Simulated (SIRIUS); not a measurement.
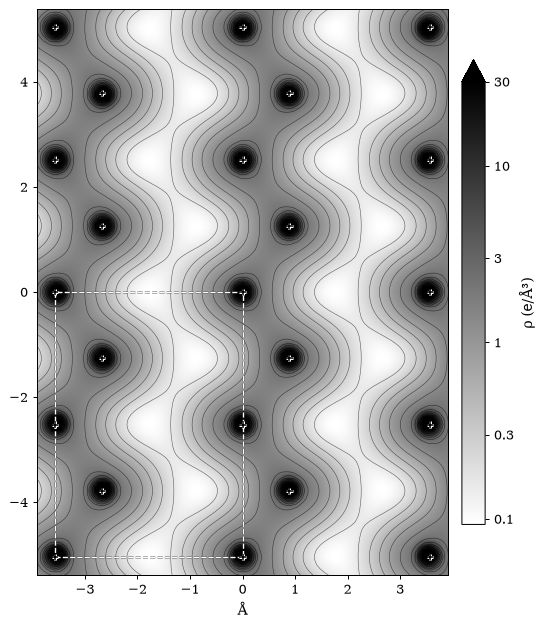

The electron density on a plane through atoms (crosses mark nuclei in the plane).

Computed with Kohn-Sham DFT of a periodic cell, PBEsol, all-electron FP-LAPW (SIRIUS).

Candidates:
A. MgZnO$_{2}$, a = 3.31 Å, b = 3.31 Å, c = 5.21 Å, α = 90.00°, β = 90.00°, γ = 120.00°. Space group P3m1; a cell that goes back to a database of computed crystals (as listed there, or changed since), not necessarily the ambient phase.
B. C, a = 3.57 Å, b = 3.57 Å, c = 3.57 Å, α = 90.00°, β = 90.00°, γ = 90.00°. Space group Fd-3m.
C. Si, a = 3.83 Å, b = 3.83 Å, c = 6.33 Å, α = 90.00°, β = 90.00°, γ = 120.00°. Space group P1; a cell that goes back to a database of computed crystals (as listed there, or changed since), not necessarily the ambient phase; not relaxed (largest force 1.0 eV/Å).

### Which system is this?

Candidate B: C on the (011) plane of the conventional cell, which holds C. C–C (1.54 Å): the density is about 1.6 e/Å³ at the midpoint.

Run times: 3 timed runs behind this (PBEsol single point; inputs of 2 to 4 atoms) took 16 s to 10 min of wall time each, on 1 to 2 threads of Arm Neoverse V2 or Intel Xeon 6975P-C (Granite Rapids). The hosts were shared with other jobs, which can slow a run.
